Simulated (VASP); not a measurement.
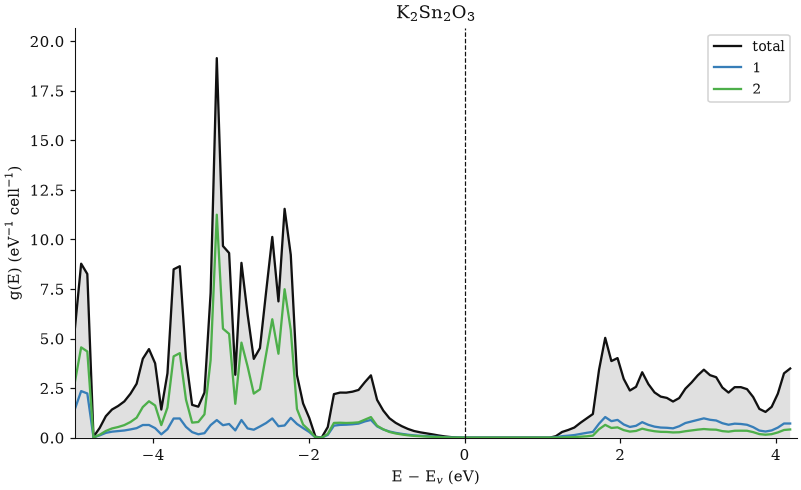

Density of states. Energies are counted from the top of the valence band. The partial curves are projected inside the PAW spheres; the rest of the total lies in parts that aren't drawn and between the spheres.

Calculation on K2Sn2O3, space group R-3m, 7 atoms in the primitive cell; a = 6.028 Å, c = 14.392 Å (hexagonal axes).

Level of theory: PBE, VASP PAW PBE potentials, release 64 (O, Sn_d, K_sv), no spin polarisation, no spin-orbit coupling, 5×5×5 k mesh in the self-consistent step, 520 eV cutoff, Fermi-Dirac smearing of 0.1 eV; code VASP.

Question: Assign each number in the legend. The candidates: O, Sn.

Answer: 1 is Sn; 2 is O.

Question: Is there a gap at the Fermi level, and how wide?

Answer: There is a gap; over the k points computed it is 1.12 eV.

The density of states was taken on a 8×8×8 mesh with the tetrahedron method. LDA, GGA and most meta-GGA functionals understate gaps. The cell was derived from a database entry in an earlier step, so it needn't be the measured one.

The VASP run behind this (7 atoms in its input) took 6.5 min on one MPI rank of Intel Xeon Platinum 8559C (Emerald Rapids). The command was `mpirun -np 1 vasp_std > vasp.out`. The host was shared with other jobs, which can slow a run.
